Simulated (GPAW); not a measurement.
# GaP (P6_3mc) in GPAW: a series of runs

Aim: see how the results for GaP move with the level of theory and the settings. Levels: PBEsol+D3(BJ), LDA. Tasks: relaxation of cell and atoms, single point.

All numbers are computed with GPAW 26.7.0; they aren't measurements. Logs are shortened: lines on timing, memory, paths and dates and some standing lists are left out, and cuts for length are marked. The log counts tension as positive stress, the text compression.

**1. The crystal as given**

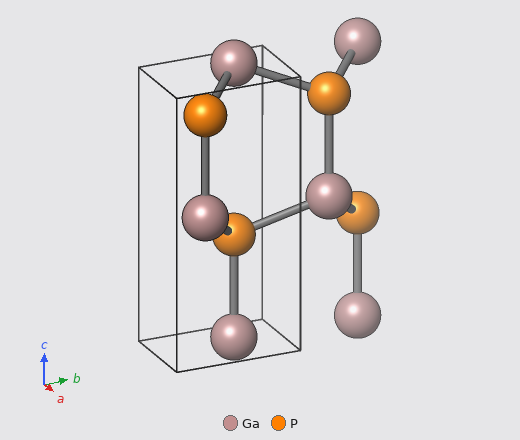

The structure, seen slightly off an axis (gallium pink, phosphorus orange).

Measurements of this composition are mostly on another form, of space group No. 216.

**2. Relaxation of cell and atoms, PBEsol+D3(BJ)**

File run.py:

```python
from ase.calculators.mixing import SumCalculator
from ase.filters import FrechetCellFilter
from ase.io import write
from ase.optimize import FIRE
from ase.spacegroup import crystal
from dftd3.ase import DFTD3
from gpaw import GPAW, PW, setup_paths

setup_paths.insert(0, '.')

# Ga 2b
# P 2b
atoms = crystal(['Ga', 'P'],
                basis=[[0.3333333333, 0.6666666667, 0.00005449],
                       [0.3333333333, 0.6666666667, 0.37394551]],
                spacegroup=186, setting=1,  # P6_3mc
                cellpar=[3.84171888, 3.84171888, 6.33293273, 90.0, 90.0, 120.0],
                primitive_cell=True)

calc = GPAW(mode=PW(600),
            xc='PBEsol',
            kpts={'size': (6, 6, 3), 'gamma': True},
            occupations={'name': 'fermi-dirac', 'width': 0.05},
            nbands=18,
            convergence={'density': 1e-05, 'energy': 1e-05},
            maxiter=150,
            txt='gpaw.txt')
atoms.calc = SumCalculator([calc, DFTD3(method='pbesol', damping='d3bj')])
opt = FIRE(FrechetCellFilter(atoms), trajectory='relax.traj', logfile='-')
done = opt.run(fmax=0.05, steps=60)
calc.write('gs.gpw')
write('result.traj', atoms)
print('Converged:', done)
print('Cell:', atoms.cell.cellpar().round(4))
print('Volume:', round(atoms.get_volume(), 4))
print(atoms.get_scaled_positions().round(5))
```

Potentials or basis: PAW data sets generated in the run's folder for this functional, pw.

Started as:

```console
$ gpaw-setup -f PBEsol Ga P
$ OMP_NUM_THREADS=1 python run.py
```

gpaw.txt:

```text
__  _  _
 | _ |_)|_||  |
 |__||  | ||/\| - 26.7.0

Input parameters:
  mode=PW(ecut=600.0),
  convergence={'density': 1e-05, 'energy': 1e-05},
  kpts=MonkhorstPack(size=(6, 6, 3), gamma=True),
  maxiter=150,
  nbands=18,
  occupations=Occupations(name='fermi-dirac', width=0.05),
  xc=XC(name='PBEsol')

Diagonalizing LCAO Hamiltonian
Converting LCAO to pw mode

            P

            Ga
        P

        Ga

Atoms  # Å, Bohr magnetons
|   | symbol |         x |        y |        z |    initial magnetic moments |
|---|--------|-----------|----------|----------|-----------------------------|
| 0 |     Ga | -0.000000 | 2.218017 | 0.000345 | ( 0.0000,  0.0000,  0.0000) |
| 1 |     Ga |  1.920859 | 1.109009 | 3.166811 | ( 0.0000,  0.0000,  0.0000) |
| 2 |      P | -0.000000 | 2.218017 | 2.368172 | ( 0.0000,  0.0000,  0.0000) |
| 3 |      P |  1.920859 | 1.109009 | 5.534638 | ( 0.0000,  0.0000,  0.0000) |

Unit cell  # Å
| periodic |         x |        y |        z |  lengths |     angles |
|----------|-----------|----------|----------|----------|------------|
|      yes |  3.841719 | 0.000000 | 0.000000 | 3.841719 |  90.000000 |
|      yes | -1.920859 | 3.327026 | 0.000000 | 3.841719 |  90.000000 |
|      yes |  0.000000 | 0.000000 | 6.332933 | 6.332933 | 120.000000 |

Number of symmetries: 6
Symmetry operations  # r_c * U_cc + t_c -> r_c
|   | kind |            matrix            |
|---|------|------------------------------|
| 0 |  σ   |  1, 1, 0,  0,-1, 0,  0, 0, 1 |
| 1 |  E   |  1, 0, 0,  0, 1, 0,  0, 0, 1 |
| 2 |  C3  |  0, 1, 0, -1,-1, 0,  0, 0, 1 |
| 3 |  σ   |  0,-1, 0, -1, 0, 0,  0, 0, 1 |
| 4 |  σ   | -1, 0, 0,  1, 1, 0,  0, 0, 1 |
| 5 |  C3  | -1,-1, 0,  1, 0, 0,  0, 0, 1 |

BZ-sampling:
  Number of BZ points: 108
  Number of IBZ points: 17
[... 181 lines left out ...]
Gap: 1.318 eV
Transition (v -> c):
  (s=0, k=0, n=7, [0.00, 0.00, 0.00]) -> (s=0, k=0, n=8, [0.00, 0.00, 0.00])
No difference between direct/indirect transitions

Stress tensor  # eV/Ang^3
|         x |         y |         z |
|-----------|-----------|-----------|
| -0.009945 |  0.000000 | -0.000000 |
|  0.000000 | -0.009945 | -0.000000 |
| -0.000000 | -0.000000 | -0.009091 |

Forces  # eV/Ang
|        x |       y |        z |
|----------|---------|----------|
|  0.00000 | 0.00000 |  0.00968 |  # Ga   0
| -0.00000 | 0.00000 |  0.00970 |  # Ga   1
|  0.00000 | 0.00000 | -0.00971 |  # P    2
| -0.00000 | 0.00000 | -0.00969 |  # P    3

Interpolating wave functions to new cell

            P

            Ga
        P

        Ga

Atoms  # Å, Bohr magnetons
|   | symbol |         x |        y |        z |    initial magnetic moments |
|---|--------|-----------|----------|----------|-----------------------------|
| 0 |     Ga | -0.000000 | 2.217580 | 0.000421 | ( 0.0000,  0.0000,  0.0000) |
| 1 |     Ga |  1.920481 | 1.108790 | 3.166115 | ( 0.0000,  0.0000,  0.0000) |
| 2 |      P | -0.000000 | 2.217580 | 2.367519 | ( 0.0000,  0.0000,  0.0000) |
| 3 |      P |  1.920481 | 1.108790 | 5.533213 | ( 0.0000,  0.0000,  0.0000) |

Unit cell  # Å
| periodic |         x |         y |         z |  lengths |     angles |
|----------|-----------|-----------|-----------|----------|------------|
|      yes |  3.840961 | -0.000000 |  0.000000 | 3.840961 |  90.000000 |
|      yes | -1.920481 |  3.326370 | -0.000000 | 3.840961 |  90.000000 |
|      yes |  0.000000 |  0.000000 |  6.331389 | 6.331389 | 120.000000 |

Number of symmetries: 6
Symmetry operations  # r_c * U_cc + t_c -> r_c
|   | kind |            matrix            |
|---|------|------------------------------|
| 0 |  σ   |  1, 1, 0,  0,-1, 0,  0, 0, 1 |
| 1 |  E   |  1, 0, 0,  0, 1, 0,  0, 0, 1 |
| 2 |  C3  |  0, 1, 0, -1,-1, 0,  0, 0, 1 |
| 3 |  σ   |  0,-1, 0, -1, 0, 0,  0, 0, 1 |
| 4 |  σ   | -1, 0, 0,  1, 1, 0,  0, 0, 1 |
| 5 |  C3  | -1,-1, 0,  1, 0, 0,  0, 0, 1 |

BZ-sampling:
  Number of BZ points: 108
  Number of IBZ points: 17
[... 118 lines left out ...]
xc functional:
  name: PBEsol with 2 nearest neighbor stencil

convergence criteria:
- Maximum integral of absolute [dens]ity change: 1e-05 electrons / valence electron
- Maximum [total energy] change in last 3 cyles: 1e-05 eV / valence electron
- Maximum integral of absolute [eigenst]ate change: 4e-08 eV^2 / valence electron
maximum number of iterations: 150

SCF iterations
|iter     | |      energy | eigst |  dens |
|---------|-|-------------|-------|-------|
|iter:   1| |  -19.595707 | -5.10 |       |
|iter:   2| |  -19.595705 | -7.41c| -3.27 |
|iter:   3| |  -19.595693c| -6.42 | -3.30 |
|iter:   4| |  -19.595693c| -7.77c| -4.05 |
|iter:   5| |  -19.595693c| -8.03c| -4.50 |
|iter:   6| |  -19.595693c| -8.54c| -5.01c|

Converged in 6 steps
Energy contributions relative to reference atoms: (reference = -124262.654273)

Energy contributions:
  Kinetic:          47.423133
  Coulomb:         -41.754701
  Zero:              0.020801
  External:          0.000000
  Xc:              -25.284925
  Entropy:          -0.000000
  Spinorbit:         0.000000
  ----------------------------
  Free energy:     -19.595693
  Extrapolated:    -19.595693
[... 26 lines left out ...]
Gap: 1.319 eV
Transition (v -> c):
  (s=0, k=0, n=7, [0.00, 0.00, 0.00]) -> (s=0, k=0, n=8, [0.00, 0.00, 0.00])
No difference between direct/indirect transitions

Stress tensor  # eV/Ang^3
|         x |         y |         z |
|-----------|-----------|-----------|
| -0.010279 | -0.000000 | -0.000000 |
| -0.000000 | -0.010279 | -0.000000 |
| -0.000000 | -0.000000 | -0.009547 |

Forces  # eV/Ang
|        x |        y |        z |
|----------|----------|----------|
| -0.00000 |  0.00000 |  0.00780 |  # Ga   0
|  0.00000 |  0.00000 |  0.00778 |  # Ga   1
|  0.00000 | -0.00000 | -0.00776 |  # P    2
|  0.00000 |  0.00000 | -0.00772 |  # P    3

Interpolating wave functions to new cell

            P

            Ga
        P

        Ga

Atoms  # Å, Bohr magnetons
|   | symbol |         x |        y |        z |    initial magnetic moments |
|---|--------|-----------|----------|----------|-----------------------------|
| 0 |     Ga | -0.000000 | 2.216741 | 0.000551 | ( 0.0000,  0.0000,  0.0000) |
| 1 |     Ga |  1.919754 | 1.108371 | 3.164774 | ( 0.0000,  0.0000,  0.0000) |
| 2 |      P | -0.000000 | 2.216741 | 2.366287 | ( 0.0000,  0.0000,  0.0000) |
| 3 |      P |  1.919754 | 1.108371 | 5.530509 | ( 0.0000,  0.0000,  0.0000) |

Unit cell  # Å
| periodic |         x |         y |        z |  lengths |     angles |
|----------|-----------|-----------|----------|----------|------------|
|      yes |  3.839508 | -0.000000 | 0.000000 | 3.839508 |  90.000000 |
|      yes | -1.919754 |  3.325112 | 0.000000 | 3.839508 |  90.000000 |
|      yes |  0.000000 |  0.000000 | 6.328444 | 6.328444 | 120.000000 |

Number of symmetries: 6
Symmetry operations  # r_c * U_cc + t_c -> r_c
|   | kind |            matrix            |
|---|------|------------------------------|
| 0 |  σ   |  1, 1, 0,  0,-1, 0,  0, 0, 1 |
| 1 |  E   |  1, 0, 0,  0, 1, 0,  0, 0, 1 |
| 2 |  C3  |  0, 1, 0, -1,-1, 0,  0, 0, 1 |
| 3 |  σ   |  0,-1, 0, -1, 0, 0,  0, 0, 1 |
| 4 |  σ   | -1, 0, 0,  1, 1, 0,  0, 0, 1 |
| 5 |  C3  | -1,-1, 0,  1, 0, 0,  0, 0, 1 |

BZ-sampling:
  Number of BZ points: 108
  Number of IBZ points: 17
[... 178 lines left out ...]
Gap: 1.322 eV
Transition (v -> c):
  (s=0, k=0, n=7, [0.00, 0.00, 0.00]) -> (s=0, k=0, n=8, [0.00, 0.00, 0.00])
No difference between direct/indirect transitions

Stress tensor  # eV/Ang^3
|         x |         y |         z |
|-----------|-----------|-----------|
| -0.010926 | -0.000000 |  0.000000 |
| -0.000000 | -0.010926 |  0.000000 |
|  0.000000 |  0.000000 | -0.010414 |

Forces  # eV/Ang
|        x |        y |        z |
|----------|----------|----------|
|  0.00000 | -0.00000 |  0.00450 |  # Ga   0
| -0.00000 |  0.00000 |  0.00450 |  # Ga   1
|  0.00000 | -0.00000 | -0.00446 |  # P    2
| -0.00000 |  0.00000 | -0.00448 |  # P    3

Interpolating wave functions to new cell

            P

            Ga
        P

        Ga

Atoms  # Å, Bohr magnetons
|   | symbol |         x |        y |        z |    initial magnetic moments |
|---|--------|-----------|----------|----------|-----------------------------|
| 0 |     Ga | -0.000000 | 2.215569 | 0.000699 | ( 0.0000,  0.0000,  0.0000) |
| 1 |     Ga |  1.918739 | 1.107785 | 3.162884 | ( 0.0000,  0.0000,  0.0000) |
| 2 |      P | -0.000000 | 2.215569 | 2.364617 | ( 0.0000,  0.0000,  0.0000) |
| 3 |      P |  1.918739 | 1.107785 | 5.526803 | ( 0.0000,  0.0000,  0.0000) |

Unit cell  # Å
| periodic |         x |         y |        z |  lengths |     angles |
|----------|-----------|-----------|----------|----------|------------|
|      yes |  3.837479 | -0.000000 | 0.000000 | 3.837479 |  90.000000 |
|      yes | -1.918739 |  3.323354 | 0.000000 | 3.837479 |  90.000000 |
|      yes |  0.000000 |  0.000000 | 6.324371 | 6.324371 | 120.000000 |

Number of symmetries: 6
Symmetry operations  # r_c * U_cc + t_c -> r_c
|   | kind |            matrix            |
|---|------|------------------------------|
| 0 |  σ   |  1, 1, 0,  0,-1, 0,  0, 0, 1 |
| 1 |  E   |  1, 0, 0,  0, 1, 0,  0, 0, 1 |
| 2 |  C3  |  0, 1, 0, -1,-1, 0,  0, 0, 1 |
| 3 |  σ   |  0,-1, 0, -1, 0, 0,  0, 0, 1 |
| 4 |  σ   | -1, 0, 0,  1, 1, 0,  0, 0, 1 |
| 5 |  C3  | -1,-1, 0,  1, 0, 0,  0, 0, 1 |

BZ-sampling:
  Number of BZ points: 108
  Number of IBZ points: 17
[... 178 lines left out ...]
Gap: 1.326 eV
Transition (v -> c):
  (s=0, k=0, n=7, [0.00, 0.00, 0.00]) -> (s=0, k=0, n=8, [0.00, 0.00, 0.00])
No difference between direct/indirect transitions

Stress tensor  # eV/Ang^3
|         x |         y |         z |
|-----------|-----------|-----------|
| -0.011845 | -0.000000 | -0.000000 |
| -0.000000 | -0.011845 | -0.000000 |
| -0.000000 | -0.000000 | -0.011609 |

Forces  # eV/Ang
|        x |       y |        z |
|----------|---------|----------|
|  0.00000 | 0.00000 |  0.00067 |  # Ga   0
| -0.00000 | 0.00000 |  0.00067 |  # Ga   1
|  0.00000 | 0.00000 | -0.00064 |  # P    2
| -0.00000 | 0.00000 | -0.00066 |  # P    3

# Writing to gs.gpw (mode='')
```

It took 38 s on 1 thread of Arm Neoverse V2, shared host; peak memory 0.22 GiB.

Results:

| Quantity | Value |
| --- | --- |
| Free energy | -20.7218 eV |
| Relaxed volume | 20.16 Å³/atom |
| Relaxed cell | a = 3.837 Å, b = 3.837 Å, c = 6.324 Å, α = 90.00°, β = 90.00°, γ = 120.00° |
| Space group after relaxing | P6_3mc (No. 186) |
| Energy gained by relaxing | 0.2 meV/atom |
| Ionic steps | 4 |
| Pressure after relaxing | -0.4 GPa |
| Band gap on the k mesh | 1.33 eV, direct |
| Dispersion energy per atom | -0.282 eV |

The path:
```
step  energy change (eV)  largest force (eV/Å)  pressure (GPa)  volume (Å³)
   1              0.0000                0.0076           -0.67        80.94
   2             -0.0002                0.0057           -0.62        80.89
   3             -0.0005                0.0024           -0.51        80.79
   4             -0.0009                0.0015           -0.35        80.66
```

Final structure:
```
Ga P
1.0
     3.83748    0.00000    0.00000
    -1.91874    3.32335    0.00000
     0.00000    0.00000    6.32437
Ga P
2 2
Direct
  0.33333 0.66667 0.00011
  0.66667 0.33333 0.50011
  0.33333 0.66667 0.37389
  0.66667 0.33333 0.87389
```

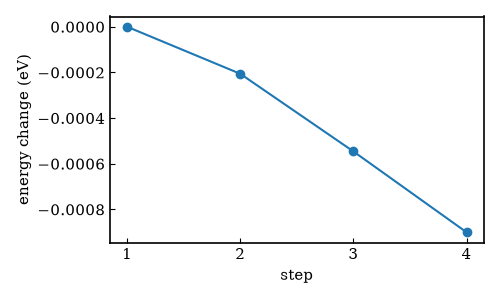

Energy along the run.

Caveat: the data sets keep Ga 3d, Li 1s and Be 1s frozen, and some such compounds lay over 1.5 % in volume off other programs; later steps reuse the first step's grids; an odd mesh through Γ misses points on the zone boundary, where band edges often lie.

**3. Single point, LDA**

File run.py:

```python
from ase.dft.bandgap import bandgap
from ase.io import read, write
from ase.units import GPa
from gpaw import GPAW, PW

atoms = read('GaP.cif')

calc = GPAW(mode=PW(450),
            xc='LDA',
            kpts={'size': (7, 7, 4), 'gamma': True},
            occupations={'name': 'fermi-dirac', 'width': 0.05},
            nbands=18,
            convergence={'density': 1e-05, 'energy': 1e-05},
            maxiter=80,
            txt='gpaw.txt')
atoms.calc = calc
energy = atoms.get_potential_energy()
forces = atoms.get_forces()
stress = atoms.get_stress()
calc.write('gs.gpw')
write('result.traj', atoms)
print(f'Energy: {energy:.6f} eV')
print('Forces (eV/A):')
print(forces.round(4))
print('Stress (GPa):', (stress / GPa).round(3))
print('Fermi level:', round(calc.get_fermi_level(), 4), 'eV')
print(f'Gap: {bandgap(calc)[0]:.4f} eV, direct: {bandgap(calc, direct=True)[0]:.4f} eV')
```

File GaP.cif:

```cif
data_GaP
_cell_length_a 3.84171888
_cell_length_b 3.84171888
_cell_length_c 6.33293273
_cell_angle_alpha 90.00000000
_cell_angle_beta 90.00000000
_cell_angle_gamma 120.00000000
_space_group_name_H-M_alt 'P6_3mc'
_space_group_name_Hall 'P 6c -2c'
_space_group_IT_number 186
loop_
_space_group_symop_operation_xyz
'x,y,z'
'x-y,x,z+1/2'
'-y,x-y,z'
'-x,-y,z+1/2'
'-x+y,-x,z'
'y,-x+y,z+1/2'
'y,x,z+1/2'
'x,x-y,z'
'x-y,-y,z+1/2'
'-y,-x,z'
'-x,-x+y,z+1/2'
'-x+y,y,z'
loop_
_atom_site_label
_atom_site_type_symbol
_atom_site_symmetry_multiplicity
_atom_site_Wyckoff_symbol
_atom_site_fract_x
_atom_site_fract_y
_atom_site_fract_z
_atom_site_occupancy
Ga1 Ga 2 b 0.3333333333 0.6666666667 0.0000544900 1
P1 P 2 b 0.3333333333 0.6666666667 0.3739455100 1
```

Potentials or basis: the program's PAW data sets (release 1.2.1) made for this functional, pw.

Started as:

```console
$ OMP_NUM_THREADS=1 python run.py
```

It took 5.3 s on 1 thread of AMD EPYC 9B45 (Zen 5), shared host; peak memory 0.16 GiB.

It converged, with:

* Free energy: -20.6858 eV
* Pressure: -0.8 GPa
* Band gap on the k mesh: 1.25 eV, direct

Stress tensor (GPa, compression positive):
```
-0.74  0.00  0.00
 0.00 -0.74  0.00
 0.00  0.00 -0.84
```

Levels at points of the mesh, in eV from the valence-band top:
```tsv
k point	band 4	band 5	band 6	band 7	band 8	band 9	band 10	band 11	band 12	band 13
(0.00, 0.00, 0.00)	-1.25	-1.25	-0.19	0.00	0.00	1.25	1.70	3.58	3.58	3.96
(0.00, 0.00, 0.50)	-4.09	-0.71	-0.71	-0.71	-0.71	2.03	2.03	4.36	4.36	4.36
```

Caveat: the cutoff is short for stress and forces, so pressures can be off by a GPa or more; the data sets keep Ga 3d, Li 1s and Be 1s frozen, and some such compounds lay over 1.5 % in volume off other programs; an odd mesh through Γ misses points on the zone boundary, where band edges often lie. LDA gaps usually lie below the measured ones, often by a third to a half.
